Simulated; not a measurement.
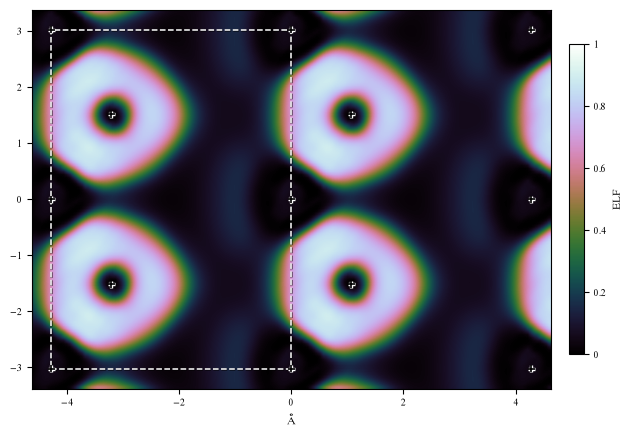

The ELF on a plane through atoms (crosses mark nuclei in the plane).

Level of theory: Kohn-Sham DFT of a periodic cell, RPBE with D3(BJ), built-in PAW.

Candidates:
A. Re, a = 2.68 Å, b = 2.68 Å, c = 4.33 Å, α = 90.00°, β = 90.00°, γ = 120.00°. Space group P6₃/mmc.
B. AlN, a = 4.28 Å, b = 4.28 Å, c = 4.28 Å, α = 90.00°, β = 90.00°, γ = 90.00°. Space group F-43m; a cell that goes back to a database of computed crystals (as listed there, or changed since), not necessarily the ambient phase.

> Which candidate gave the map?

Candidate B: AlN on the (110) plane of the conventional cell, which holds Al and N. Al–N (1.85 Å): the ELF peaks at about 0.90 in the valence shell of N, 0.7 Å from its nucleus, and is about 0.85 at the midpoint.

Time and hardware: of two timed runs behind this (RPBE+D3(BJ) cell relaxation), the shorter took 9.2 s of wall time and the longer 24 s, on 2 threads of Intel Xeon at 2.5 GHz (Skylake/Cascade Lake). Shared hosts; development build.
